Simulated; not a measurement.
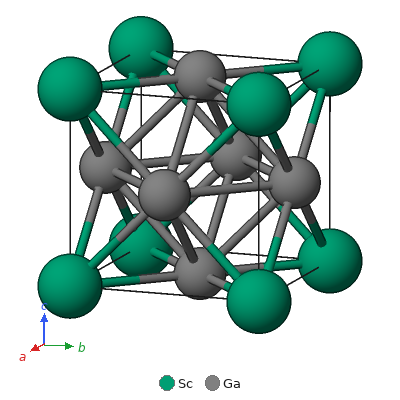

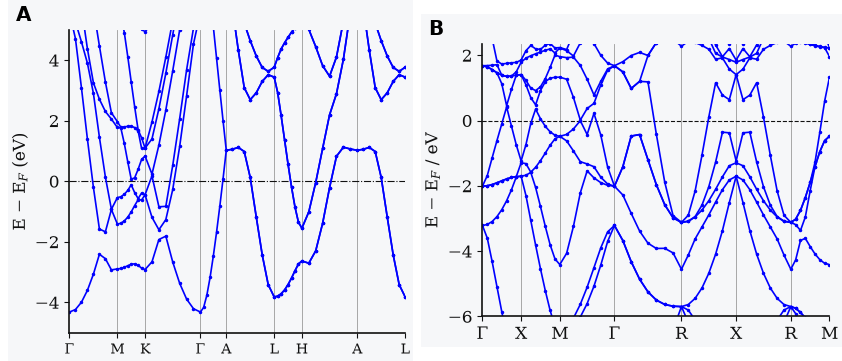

The first picture shows a structure, the second two computed band structures of different materials (energies from the Fermi level, put mid-gap where there is a gap). The structure was calculated with DFT, PBE, PAW with the program's default frozen-core files, scalar-relativistic, no spin polarisation.

Question: Which plot belongs to the structure shown?

Answer: B. The structure is ScGa₃, space group Pm-3m, 4 atoms in the cell, and the calculation gives a metal. The other plot: A is Pb, space group P6_3/mmc, 2 atoms in the cell (PBE, metal).

Time and hardware: of two timed runs behind this, the shorter took 14 s of wall time and the longer 22 s, on one thread of Intel Xeon Platinum 8375C (Ice Lake), where recorded. Some shared hosts; development build.
